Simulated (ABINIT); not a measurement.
## Dielectric calculation, with input and output: Bi2Te2Se (part 1 of 3)

System: Bi2Te2Se (R-3m, 5 atoms in the cell).
Method: Kohn-Sham DFT of a periodic cell, PBEsol, JTH PAW PBE v2.0 sp, no spin polarisation (ABINIT 10.8.3).

The structure derives from a Materials Project entry.

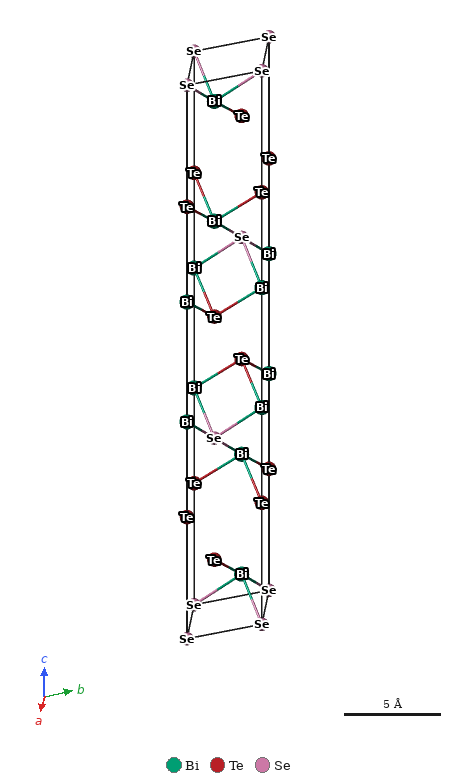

Fig. 1: The structure (ball-and-stick view of the cell 3 times as large as that of the calculation, set on its symmetry axes, seen at an oblique angle). An atom can appear more than once, as a periodic image. Near neighbours in the periodic cell (some may lie outside the picture): Bi has 3 Se at 3.11 Å and 3 Te at 3.05 Å; Te has 3 Bi at 3.05 Å; Se has 6 Bi at 3.11 Å.

Key numbers:

```tsv
quantity	value
outcome	converged
space group (tolerance 0.01 Å)	R-3m (166)
electrons treated	28
free energy	−1026.5332 eV
Fermi energy	−6.334 eV
pressure	−1.38 GPa
largest force (length of the vector)	0.055 eV/Å
ε∞ (xx, yy, zz)	28.90, 28.90, 20.55
Born charges (mean of the diagonal)	Bi1, Bi2 (4.55 e); Se5 (−4.25 e); Te3, Te4 (−2.43 e)
hardware	1 thread of Arm Neoverse V2, 24 GiB of memory available, shared host
```

The settings depart from the standard set-up of this series, which can bear on the numbers. Points of doubt noted for this run: k mesh coarse for field response. Spin–orbit coupling is left out, which matters for Bi.

Input file:
```
ndtset 3

pp_dirpath "./"
pseudos "Bi.GGA_PBE-JTH_sp.xml, Te.GGA_PBE-JTH.xml, Se.GGA_PBE-JTH.xml"

acell 20.5520813478 20.5520813478 20.5520813478
rprim
     0.1986971078     0.1147178287     0.9733238306
    -0.1986971078     0.1147178287     0.9733238306
     0.0000000000    -0.2294356574     0.9733238306
ntypat 3
znucl 83 52 34
natom 5
typat 1 1 2 2 3
xred
   0.3917212400   0.3917212400   0.3917212400
   0.6082787600   0.6082787600   0.6082787600
   0.7804048700   0.7804048700   0.7804048700
   0.2195951300   0.2195951300   0.2195951300
            0.0            0.0            0.0

ecut 299.325249 eV
pawecutdg 22.0
pawxcdev 0

ngkpt 4 4 4
nshiftk 1
shiftk 0.0 0.0 0.0

ixc -116133

nband 14
occopt 1

nstep 80
diemac 6.0

prteig 0
prtebands 0
prtwf 0
prtden 0
prtpot 0

kptopt1 1
tolvrs1 1.0e-11
prtwf1 1
tolwfr1 1.0e-15

iscf2 -3
rfelfd2 2
rfdir2 1 1 1
getwfk2 1
kptopt2 2
nqpt2 1
qpt2 0.0 0.0 0.0
tolwfr2 1.0e-18
prtwf2 1

rfelfd3 3
rfdir3 1 1 1
getwfk3 1
getddk3 2
kptopt3 2
nqpt3 1
qpt3 0.0 0.0 0.0
tolvrs3 1.0e-9
```

File mrgddb.in:
```
merged_DDB
Bi2Te2Se
2
runo_DS1_DDB
runo_DS3_DDB
```

File anaddb.abi:
```
ddb_filepath "merged_DDB"
output_file "anaddb.abo"
outdata_prefix "ana"
asr 2
chneut 1
dipdip 1
dieflag 2
enunit 0
```

Launch command:
```bash
abinit run.abi > log 2>&1
mrgddb < mrgddb.in > mrgddb.log 2>&1
anaddb anaddb.abi > anaddb.log 2>&1
```

The program's output:
```
.Version 10.8.3 of ABINIT
 DATASET    1 : space group R-3 m (#166); Bravais hR (rhombohedral)
================================================================================
 Values of the parameters that define the memory need for DATASET  1.
     intxc =       0    ionmov =       0      iscf =      17    lmnmax =       8
     lnmax =       4     mgfft =      64  mpssoang =       2    mqgrid =    3001
     natom =       5  nloc_mem =       2    nspden =       1   nspinor =       1
    nsppol =       1      nsym =      12    n1xccc =       1    ntypat =       3
    occopt =       1   xclevel =       2
       mpw =        2028          nfft =      262144          nkpt =          13
 PAW method is used; the additional fine FFT grid is defined by:
   mgfftf=        90    nfftf =    729000
================================================================================
================================================================================

 DATASET    2 : space group R-3 m (#166); Bravais hR (rhombohedral)
================================================================================
 Values of the parameters that define the memory need for DATASET  2 (RF).
     intxc =       0      iscf =      -3    lmnmax =       8     lnmax =       4
     mgfft =      64  mpssoang =       2    mqgrid =    3001     natom =       5
  nloc_mem =       2    nspden =       1   nspinor =       1    nsppol =       1
      nsym =      12    n1xccc =       1    ntypat =       3    occopt =       1
   xclevel =       2
      nfft =      262144          nkpt =          36
================================================================================
================================================================================

 DATASET    3 : space group R-3 m (#166); Bravais hR (rhombohedral)
================================================================================
 Values of the parameters that define the memory need for DATASET  3 (RF).
     intxc =       0      iscf =       7    lmnmax =       8     lnmax =       4
     mgfft =      64  mpssoang =       2    mqgrid =    3001     natom =       5
  nloc_mem =       2    nspden =       1   nspinor =       1    nsppol =       1
      nsym =      12    n1xccc =       1    ntypat =       3    occopt =       1
   xclevel =       2
      nfft =      262144          nkpt =          36
================================================================================
================================================================================

--------------------------------------------------------------------------------
------------- Echo of variables that govern the present computation ------------
--------------------------------------------------------------------------------
 -outvars: echo values of preprocessed input variables --------
            acell      2.0552081348E+01  2.0552081348E+01  2.0552081348E+01 Bohr
              amu      2.08980370E+02  1.27600000E+02  7.89600000E+01
           diemac      6.00000000E+00
             ecut      1.10000000E+01 Hartree
           getddk1          0
           getddk2          0
           getddk3          2
           getwfk1          0
           getwfk2          1
           getwfk3          1
             iscf1         17
             iscf2         -3
             iscf3          7
              ixc     -116133
           jdtset        1    2    3
           kptopt1          1
           kptopt2          2
           kptopt3          2
         kptrlatt        4    0    0      0    4    0      0    0    4
          kptrlen      3.26691130E+01
            natom           5
            nband1         14
            nband2         14
            nband3         14
           ndtset           3
            ngfft          64      64      64
          ngfftdg          90      90      90
             nkpt1         13
             nkpt2         36
             nkpt3         36
             nqpt1          0
             nqpt2          1
             nqpt3          1
            nstep          80
             nsym          12
           ntypat           3
        optdriver1          0
        optdriver2          1
        optdriver3          1
        pawecutdg      2.20000000E+01 Hartree
         pawxcdev           0
           prtden           0
        prtebands           0
           prteig           0
            prtwf1          1
            prtwf2          1
            prtwf3          0
           rfelfd1          0
           rfelfd2          2
           rfelfd3          3
            rprim      1.9869710780E-01  1.1471782870E-01  9.7332383060E-01
                      -1.9869710780E-01  1.1471782870E-01  9.7332383060E-01
                       0.0000000000E+00 -2.2943565740E-01  9.7332383060E-01
          spgroup         166
           tolvrs1     1.00000000E-11
           tolvrs2     0.00000000E+00
           tolvrs3     1.00000000E-09
           tolwfr1     1.00000000E-15
           tolwfr2     1.00000000E-18
           tolwfr3     0.00000000E+00
            typat      1  1  2  2  3
           useylm           1
           xangst     -1.1066292284E-17 -1.6575759461E-16  1.2439779286E+01
                       1.8437049262E-17 -3.5801210485E-17  1.9316934457E+01
                       4.2218019181E-17  3.2166587564E-17  2.4783094060E+01
                       1.7760912640E-17  1.6076652206E-17  6.9736196827E+00
                       0.0000000000E+00  0.0000000000E+00  0.0000000000E+00
            xcart     -2.0912261645E-17 -3.1323645710E-16  2.3507775917E+01
                       3.4840973675E-17 -6.7654482793E-17  3.6503715716E+01
                       7.9780493831E-17  6.0786040901E-17  4.6833260326E+01
                       3.3563260637E-17  3.0380469690E-17  1.3178231307E+01
                       0.0000000000E+00  0.0000000000E+00  0.0000000000E+00
             xred      3.9172124000E-01  3.9172124000E-01  3.9172124000E-01
                       6.0827876000E-01  6.0827876000E-01  6.0827876000E-01
                       7.8040487000E-01  7.8040487000E-01  7.8040487000E-01
                       2.1959513000E-01  2.1959513000E-01  2.1959513000E-01
                       0.0000000000E+00  0.0000000000E+00  0.0000000000E+00
            znucl       83.00000   52.00000   34.00000

================================================================================

 chkinp: Checking input parameters for consistency, jdtset=   1.

 chkinp: Checking input parameters for consistency, jdtset=   2.

 chkinp: Checking input parameters for consistency, jdtset=   3.

================================================================================
== DATASET  1 ==================================================================

--- !DatasetInfo
iteration_state: {dtset: 1, }
dimensions: {natom: 5, nkpt: 13, mband: 14, nsppol: 1, nspinor: 1, nspden: 1, mpw: 2028, }
cutoff_energies: {ecut:  11.0, pawecutdg:  22.0, }
electrons: {nelect:   2.80000000E+01, charge:   0.00000000E+00, occopt:   1.00000000E+00, tsmear:   1.00000000E-02, }
meta: {optdriver: 0, ionmov: 0, optcell: 0, iscf: 17, paral_kgb: 0, }
...

 Real(R)+Recip(G) space primitive vectors, cartesian coordinates (Bohr,Bohr^-1):
 R(1)=  4.0836391  2.3576901 20.0038305  G(1)=  0.1224398  0.0706907  0.0166635
 R(2)= -4.0836391  2.3576901 20.0038305  G(2)= -0.1224398  0.0706907  0.0166635
 R(3)=  0.0000000 -4.7153803 20.0038305  G(3)=  0.0000000 -0.1413813  0.0166635
 Unit cell volume ucvol=  1.1555760E+03 bohr^3
 Angles (23,13,12)=  2.29215596E+01  2.29215596E+01  2.29215596E+01 degrees

 Coarse grid specifications (used for wave-functions):

 getcut: wavevector=  0.0000  0.0000  0.0000  ngfft=  64  64  64
         ecut(hartree)=     11.000   => boxcut(ratio)=   2.08778

 Fine grid specifications (used for densities):

 getcut: wavevector=  0.0000  0.0000  0.0000  ngfft=  90  90  90
         ecut(hartree)=     22.000   => boxcut(ratio)=   2.07492

--- Pseudopotential description ------------------------------------------------
- pspini: atom type   1  psp file is ./Bi.GGA_PBE-JTH_sp.xml
 Pseudopotential format is: paw10
 basis_size (lnmax)=  4 (lmn_size=  8), orbitals=   0   0   1   1
 Spheres core radius: rc_sph= 2.90574018
 Shapefunction is SIN type: shapef(r)=[sin(pi*r/rshp)/(pi*r/rshp)]**2
 Radius for shape functions =  2.20555141
 Compensation charge density is not taken into account in XC energy/potential

- pspini: atom type   2  psp file is ./Te.GGA_PBE-JTH.xml
 Pseudopotential format is: paw10
 basis_size (lnmax)=  4 (lmn_size=  8), orbitals=   0   0   1   1
 Spheres core radius: rc_sph= 2.31107438
 Shapefunction is SIN type: shapef(r)=[sin(pi*r/rshp)/(pi*r/rshp)]**2
 Radius for shape functions =  2.10488624
 Compensation charge density is not taken into account in XC energy/potential

- pspini: atom type   3  psp file is ./Se.GGA_PBE-JTH.xml
 Pseudopotential format is: paw10
 basis_size (lnmax)=  4 (lmn_size=  8), orbitals=   0   0   1   1
 Spheres core radius: rc_sph= 2.21132333
 Shapefunction is BESSEL type: shapef(r,l)=aa(1,l)*jl(q(1,l)*r)+aa(2,l)*jl(q(2,l)*r)
 Radius for shape functions =  2.00656599
 Compensation charge density is not taken into account in XC energy/potential

   1.31301911E+04                                ecore*ucvol(ha*bohr**3)
--------------------------------------------------------------------------------

================================================================================

--- !BeginCycle
iteration_state: {dtset: 1, }
solver: {iscf: 17, nstep: 80, nline: 4, wfoptalg: 10, }
tolerances: {tolwfr: 1.00E-15, tolvrs: 1.00E-11, }
...

     iter   Etot(hartree)      deltaE(h)  residm     nres2
 ETOT  1  -37.621977831560    -3.762E+01 3.035E-02 5.497E+00
 ETOT  2  -37.724274057158    -1.023E-01 8.078E-04 6.979E-01
 ETOT  3  -37.724339249116    -6.519E-05 1.336E-03 1.401E-01
 ETOT  4  -37.724530001216    -1.908E-04 3.089E-04 6.672E-02
 ETOT  5  -37.724348362067     1.816E-04 3.490E-04 7.386E-04
 ETOT  6  -37.724390302003    -4.194E-05 3.933E-05 1.048E-03
 ETOT  7  -37.724395216953    -4.915E-06 3.662E-05 1.045E-04
 ETOT  8  -37.724397084169    -1.867E-06 5.344E-06 3.043E-05
 ETOT  9  -37.724397791640    -7.075E-07 4.282E-06 7.486E-06
 ETOT 10  -37.724398030370    -2.387E-07 6.715E-07 1.520E-06
 ETOT 11  -37.724398114560    -8.419E-08 5.226E-07 1.008E-07
 ETOT 12  -37.724398144300    -2.974E-08 8.254E-08 2.375E-08
 ETOT 13  -37.724398154794    -1.049E-08 6.506E-08 6.865E-09
 ETOT 14  -37.724398158502    -3.709E-09 1.028E-08 1.553E-09
 ETOT 15  -37.724398159816    -1.314E-09 8.131E-09 2.099E-10
 ETOT 16  -37.724398160282    -4.658E-10 1.285E-09 8.048E-11
 ETOT 17  -37.724398160443    -1.610E-10 1.018E-09 9.547E-12
 ETOT 18  -37.724398160503    -5.956E-11 1.606E-10 4.368E-12
 ETOT 19  -37.724398160523    -2.042E-11 1.276E-10 1.505E-12
 ETOT 20  -37.724398160531    -7.397E-12 2.010E-11 3.640E-13
 ETOT 21  -37.724398160534    -3.844E-12 1.601E-11 7.937E-13
 ETOT 22  -37.724398160534     1.492E-13 2.524E-12 3.864E-13
 ETOT 23  -37.724398160534     1.634E-13 2.010E-12 2.001E-13
 ETOT 24  -37.724398160536    -1.904E-12 3.164E-13 2.009E-14
 ETOT 25  -37.724398160535     9.521E-13 2.521E-13 2.081E-14
 ETOT 26  -37.724398160536    -7.532E-13 3.937E-14 1.786E-14
 ETOT 27  -37.724398160532     4.022E-12 3.165E-14 5.649E-16
 ETOT 28  -37.724398160535    -3.318E-12 4.987E-15 6.293E-16
 ETOT 29  -37.724398160532     2.707E-12 3.963E-15 1.749E-16
 ETOT 30  -37.724398160536    -3.361E-12 9.337E-16 3.387E-17

 At SCF step   30  max residual=  9.34E-16 < tolwfr=  1.00E-15 AND nres2   =  3.39E-17 < tolvrs=  1.00E-11 =>converged.

 Cartesian components of stress tensor (hartree/bohr^3)
  sigma(1 1)=  4.29615184E-05  sigma(3 2)=  0.00000000E+00
  sigma(2 2)=  4.29615142E-05  sigma(3 1)=  0.00000000E+00
  sigma(3 3)=  5.45020765E-05  sigma(2 1)=  0.00000000E+00
```
